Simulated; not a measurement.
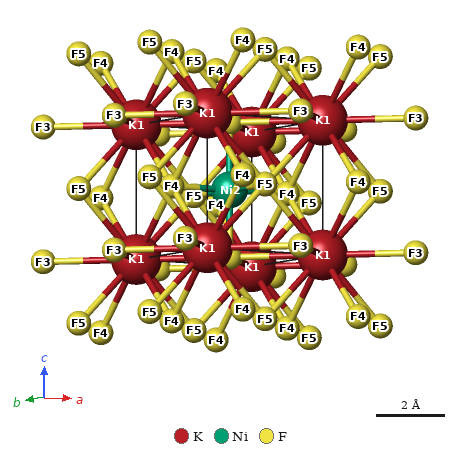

Reference structure: crystalline KNiF3 (set up in Pm-3m). Style: ball-and-stick. Shown: the cell of the calculation, from a free direction.

Computed with an electronic-structure code, DFT PBEsol, scalar-relativistic, plane waves, PAW. Set-up: plane-wave cutoff 420 eV; k-point mesh 10 × 10 × 10; occupations gaussian; smearing width 0.02 eV; collinear spin.

Now this is done to it. All lengths are scaled by +2.0 % (volume +6.0 %), the atoms keeping their fractional coordinates. No relaxation follows.

What does the calculation give for the changed structure?

Near-neighbour distances before and after: F–K 2.829 → 2.884 Å, F–Ni 2.000 → 2.040 Å. The space group stays Pm-3m (No. 221). The energy rises by 10.8 meV per atom. Pressure: 0.0 GPa before, −4.3 GPa after. All forces vanish by symmetry. The absolute magnetisation stays at 2.03 μB per cell.

Drawn alike, the variant:

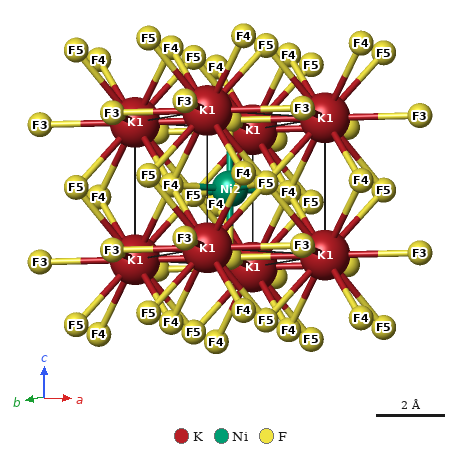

Of two timed runs behind this (inputs of 5 atoms), the shorter needed 32 s of wall time and the longer 66 s, on one thread of Arm Neoverse V2. Among them: PBEsol single point, 32 s. The hosts were shared, so the times are rough. The program was a development build.
